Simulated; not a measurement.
System: Ba₂N.

```xyz
9
Lattice="3.8565 0.0000 0.0000 -1.9282 3.3398 0.0000 0.0000 0.0000 22.1814" Properties=species:S:1:pos:R:3 pbc="T T T"
Ba    0.0000    0.0000    5.9218
Ba    1.9282    1.1133   13.3155
Ba    0.0000    2.2265   20.7094
Ba    1.9282    1.1133    1.4720
Ba    0.0000    2.2265    8.8659
Ba    0.0000    0.0000   16.2596
N     0.0000    0.0000    0.0000
N     1.9282    1.1133    7.3937
N     0.0000    2.2265   14.7876
```

Space group R-3m; computed without spin polarisation.

The calculation used an electronic-structure code, DFT LDA, scalar-relativistic, plane waves, PAW.

Question: What will maps of the valence pseudo-density and electron localisation function show?

Answer: Ba–N (2.67 Å): the density is about 0.3 e/Å³ at the midpoint; the ELF is about 0.20 at the midpoint; no localised pair shows between them.

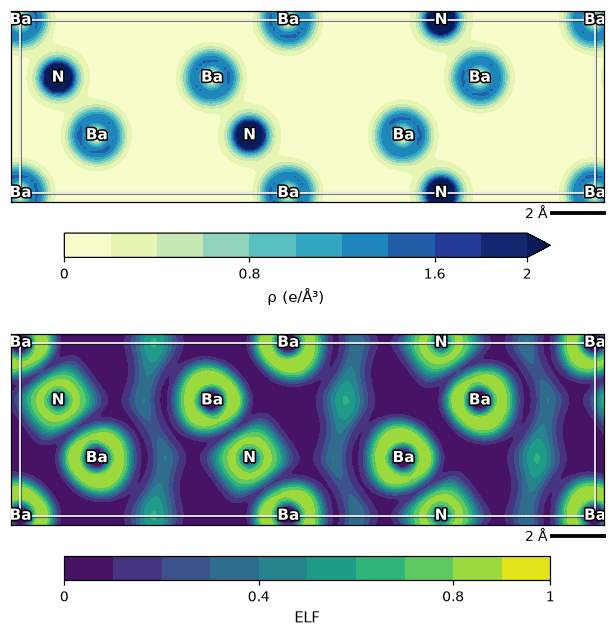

Computed valence pseudo-density and electron localisation function on the (110) plane of the conventional cell, in this order. 

Core electrons are frozen (PAW), and the valence fields are smoothed inside the atomic spheres.

The LDA cell relaxation behind this (3 atoms in its input) took 6.9 min of wall time on one thread of Intel Xeon at 2.5 GHz (Skylake/Cascade Lake), with a peak memory of 0.6 GiB. The host was shared, so the time is rough. The program was a development build.
